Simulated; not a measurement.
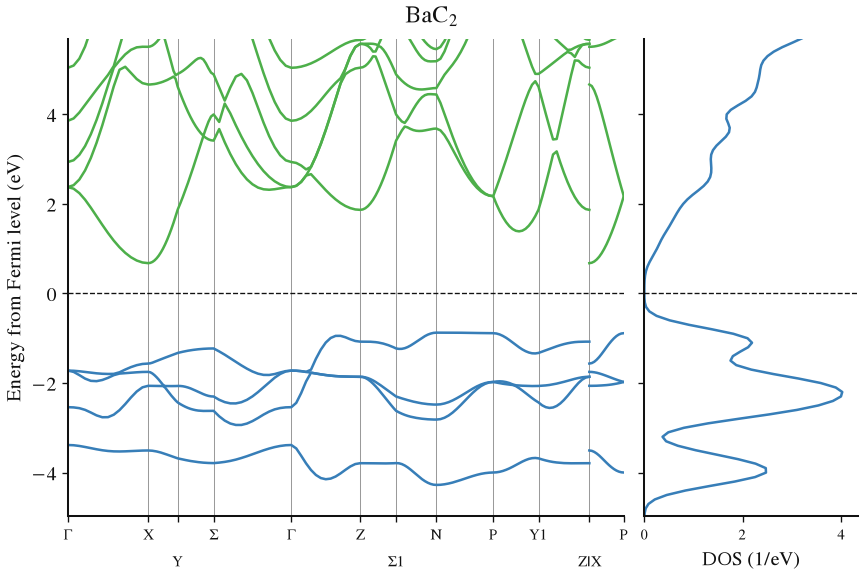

Band structure and density of states. Energies are counted from the Fermi level. The DOS curve is built from the levels of the k mesh with Gaussians 0.55 eV wide, which also blur the band edges; ripples of that width can come from the mesh.

System: BaC₂, space group I4/mmm (No. 139), 3 atoms in the primitive cell.

```
Ba C
1.0
    -2.20352    2.20352    3.63449
     2.20352   -2.20352    3.63449
     2.20352    2.20352   -3.63449
Ba C
1 2
Direct
  0.00000 0.00000 0.00000
  0.41299 0.41299 0.00000
  0.58701 0.58701 0.00000
```

Method: PBEsol, built-in PAW, no spin polarisation, no spin-orbit coupling, 9×9×9 k mesh, 420 eV cutoff, Fermi-Dirac smearing of 0.05 eV.

Question: Is there a gap? Give its size, its kind and where the band edges lie.

Answer: The material is gapped. The gap along this path is 1.55 eV and indirect, from the valence-band top at N to the conduction-band bottom at X; the smallest direct gap is 2.24 eV, between X and P. At P the top valence band lies only 0.01 eV lower.

Question: How many bands meet at the valence-band top?

Answer: The top valence level at N is a single band, not degenerate (spin aside).

Question: What are the direct gaps at Y, P and X?

Answer: The direct gaps are 3.20 eV at Y, 3.06 eV at P and 2.24 eV at X.

Question: Where is the tallest peak of the filled states in the window?

Answer: Within the window shown, the tallest peak of the filled states lies 1.3 eV under the valence-band top, at about 4 states per eV and cell.

Spin-orbit coupling is left out, which matters for Ba. The PAW data sets were made with another functional. LDA, GGA and most meta-GGA functionals understate gaps. The cell comes from a database of computed structures, and whether it is the stable form of this composition wasn't checked. In reduced coordinates of the cell that was run, X is (0, 0, 0.5), Y is (−0.184, 0.184, 0.5), Σ is (−0.342, 0.342, 0.342), Z is (0.5, 0.5, −0.5), Σ1 is (0.342, 0.658, −0.342), N is (0, 0.5, 0), P is (0.25, 0.25, 0.25) and Y1 is (0.5, 0.5, −0.184).

The PBEsol band structure behind this (3 atoms in its input) took 5.5 s (wall time) on 2 threads of Intel Xeon at 2.7 GHz. The command was `dft run input.yaml --threads 2 --pin off --max-ram 5632MiB --backend cpu --events-out ev --progress --plain --runs-dir out`. The host was shared with other jobs. The program was a development build.
